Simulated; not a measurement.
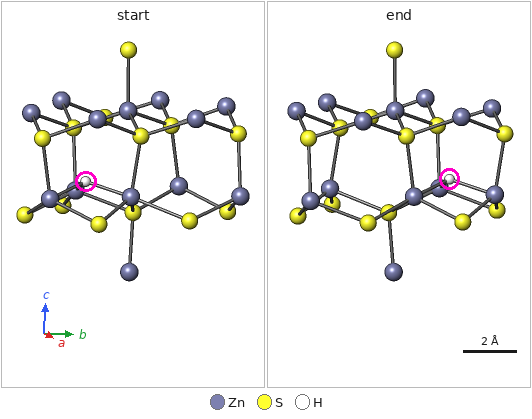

The two relaxed end points of a path for a defect cell of composition Zn9HS9 (cell charge −1) (19 atoms in the cell). A ball-and-stick model of the atoms within 4.9 Å of the middle of the path, seen slightly off an axis. The moving atom is ringed, with any periodic copies. Bonds to atoms that aren't drawn are left out.

These are results of an electronic-structure code, DFT PBE, scalar-relativistic, plane waves, PAW, not measurements.

Input
```yaml
crystal:
  lattice:
    - [0.0, -6.6618213961, 0.0]
    - [5.7693065645, -3.3309106981, 0.0]
    - [0.0, -2.220607132, 9.4492875731]
  atoms:
    - { symbol: Zn, position: [0.6072714546, 0.7244917409, 0.9997744449] }
    - { symbol: Zn, position: [0.3317663715, 0.274966771, 1.0000209943] }
    - { symbol: Zn, position: [0.0532803656, 2.67969e-05, 0.9987905503] }
    - { symbol: Zn, position: [0.4420649853, 0.6608698314, 0.6683819089] }
    - { symbol: Zn, position: [0.102905623, 0.3392511064, 0.6682148522] }
    - { symbol: Zn, position: [0.7811723579, 3.6862e-05, 0.6675320576] }
    - { symbol: Zn, position: [0.2221875424, 0.670264073, 0.3289104862] }
    - { symbol: Zn, position: [0.8923877265, 0.3297587697, 0.3289366405] }
    - { symbol: Zn, position: [0.5495929495, 0.9999729684, 0.3367048093] }
    - { symbol: S, position: [0.5854182372, 0.6649936549, 0.2504573424] }
    - { symbol: S, position: [0.250374062, 0.334986059, 0.2505844267] }
    - { symbol: S, position: [0.9096451525, -2.2835e-06, 0.2501435476] }
    - { symbol: S, position: [0.139283301, 0.6669137159, 0.5770113364] }
    - { symbol: S, position: [0.8060552946, 0.333202414, 0.5770236084] }
    - { symbol: S, position: [0.4683217459, 1.0000022835, 0.588058935] }
    - { symbol: S, position: [0.3611877486, 0.63114585, 0.9107061572] }
    - { symbol: S, position: [-0.0075751882, 0.3688328366, 0.9105374508] }
    - { symbol: S, position: [0.729767508, -8.40985e-05, 0.909756636] }
    - { symbol: H, position: [0.3112380457, 8.93381e-05, 0.0565032791] }
total_charge: -1
basis:
  ecutwfc: 420
  xc_grid: 2
kpoints:
  mp_grid: { grid: [2, 2, 2], shift: [0.0, 0.0, 0.0] }
hamiltonian:
  xc: pbe
scf:
  occupations: { method: gaussian, width: 0.02 }
output:
  forces: true
neb:
  images: 5
  f_tol: 0.05
  max_iterations: 70
  order_check: false
  final_atoms:
    - { symbol: Zn, position: [0.7199470323, 0.6666934635, 0.9987905503] }
    - { symbol: Zn, position: [0.2739381212, 0.3911584076, 0.9997744449] }
    - { symbol: Zn, position: [-0.0015669618, -0.0583665623, 1.0000209943] }
    - { symbol: Zn, position: [0.4478390246, 0.6667035287, 0.6675320576] }
    - { symbol: Zn, position: [0.108731652, 0.327536498, 0.6683819089] }
    - { symbol: Zn, position: [0.7695722896, 0.005917773, 0.6682148522] }
    - { symbol: Zn, position: [0.2162596162, 0.666639635, 0.3367048093] }
    - { symbol: Zn, position: [0.888854209, 0.3369307396, 0.3289104862] }
    - { symbol: Zn, position: [0.5590543931, 0.9964254364, 0.3289366405] }
    - { symbol: S, position: [0.5763118192, 0.6666643832, 0.2501435476] }
    - { symbol: S, position: [0.2520849039, 0.3316603216, 0.2504573424] }
    - { symbol: S, position: [0.9170407287, 0.0016527257, 0.2505844267] }
    - { symbol: S, position: [0.1349884126, 0.6666689501, 0.588058935] }
    - { symbol: S, position: [0.8059499677, 0.3335803826, 0.5770113364] }
    - { symbol: S, position: [0.4727219613, 0.9998690807, 0.5770236084] }
    - { symbol: S, position: [0.3964341746, 0.6665825682, 0.909756636] }
    - { symbol: S, position: [0.0278544153, 0.2978125167, 0.9107061572] }
    - { symbol: S, position: [0.6590914785, 0.0354995033, 0.9105374508] }
    - { symbol: H, position: [-0.0220952877, 0.6667560047, 0.0565032791] }
```

Command:
```bash
dft run input.yaml --threads 4 --pin off --max-ram 10240MiB --backend cpu --events-out ev --progress --plain --runs-dir out
```

Predict the minimum-energy path and its barrier.

Answer. The barrier is about 0.69 eV in both directions, with image 3 at the top; the ends have the same energy. The H atom travels furthest, 3.85 Å from end to end, along [−1 2 0], on a path that bends up to 0.69 Å away from the straight line. At the highest image its nearest neighbour (Zn) is 1.65 Å away, against 1.91 Å at the start, and the surrounding atoms stand up to 0.52 Å off the mean of their end positions. The band is converged.

Energies of the converged images:

```tsv
image	path (Å)	E (eV)
0	0.00	0.000
1	0.80	0.240
2	1.60	0.650
3	2.40	0.692
4	3.34	0.681
5	4.27	0.329
6	5.20	0.000
```

The geometry at the top of the path:

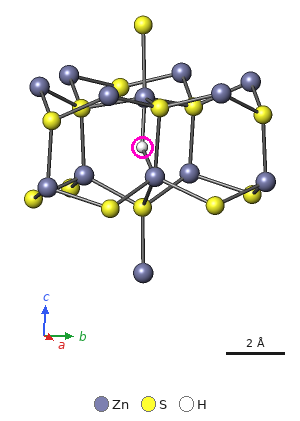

Limits of the set-up: the periodic images lie only 6.7 Å apart, so the values are limited by the cell's size; the cell is charged, on a uniform background, and energies carry no finite-size correction.

The run took 6.6 min on 4 threads of Arm Neoverse V1 (shared host), peak memory 2.2 GiB.
